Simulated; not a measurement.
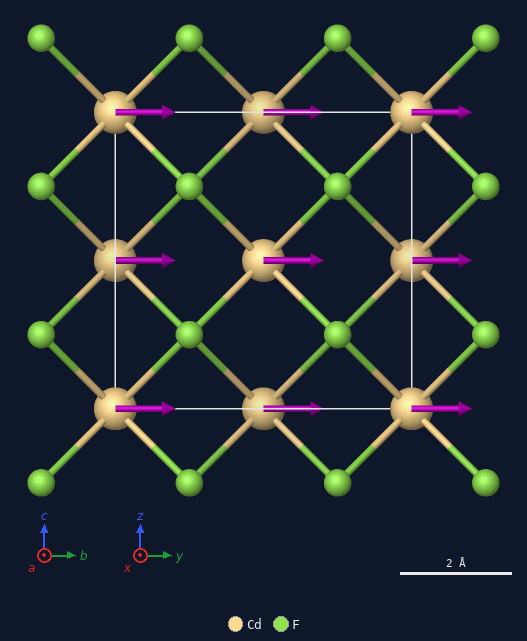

Energy scan for crystalline CdF₂ (Fm-3m), in which the whole Cd sublattice is shifted rigidly, along Cartesian [0 1 0], all else fixed. The picture shows the reference cell. The purple arrows give the direction of positive displacement. Style: ball-and-stick. Shown: the conventional cell (4 times the calculation's cell), along the a axis. Lengths and directions refer to the drawn axes.

All numbers below come from DFT r2SCAN, scalar-relativistic, plane waves, PAW. (plane-wave cutoff 500 eV; k-point mesh 8 × 8 × 8; occupations gaussian; smearing width 0.05 eV; no spin polarisation). Energies (free energies at the smearing named) are counted from the cell as listed in its source, which wasn't relaxed.

```
CELL_PARAMETERS angstrom
0.00000 2.69400 2.69400
2.69400 0.00000 2.69400
2.69400 2.69400 0.00000
ATOMIC_POSITIONS crystal
Cd 0.00000 0.00000 0.00000
F 0.25000 0.25000 0.25000
F 0.75000 0.75000 0.75000
```

> What energies does the calculation give (the displacement: −0.1000, −0.0750, −0.0500, −0.0250, 0.0000, 0.0125, 0.0250, 0.0375, 0.0500, 0.0625, 0.0750, 0.0875, 0.1000 Å)?

| displacement (Å) | ΔE (meV/cell) |
| --- | --- |
| −0.1000 | 26.4 |
| −0.0750 | 14.8 |
| −0.0500 | 6.6 |
| −0.0250 | 1.6 |
| 0.0000 | 0.0 |
| 0.0125 | 0.4 |
| 0.0250 | 1.6 |
| 0.0375 | 3.7 |
| 0.0500 | 6.6 |
| 0.0625 | 10.3 |
| 0.0750 | 14.8 |
| 0.0875 | 20.2 |
| 0.1000 | 26.4 |

Points that are alike by symmetry were computed once.

The lowest computed point lies at the displacement 0.00 Å (0.0 meV/cell). At the ends of the scan the energy is 26.4 meV/cell (−0.10 Å) and 26.4 meV/cell (0.10 Å). A fit over the points gives a curvature at zero of about 5.3 eV/Å² per cell. The well is symmetric. At the highest point the shortest interatomic distance is 2.28 Å, against 2.33 Å in the reference. The distortion takes the space group from Fm-3m to I4mm.

Timing: 9 of the runs behind this (r2SCAN single point; inputs of 3 atoms) took 3.8 to 12 s of wall time each (median 11 s), on one thread of Arm Neoverse V1 (where recorded). Launch command of the longest: `dft run input.yaml --threads 1 --pin off --max-ram 1228MiB --backend cpu --events-out ev --progress --plain --runs-dir out`. Some hosts were shared, so the times are rough. The program was a development build.
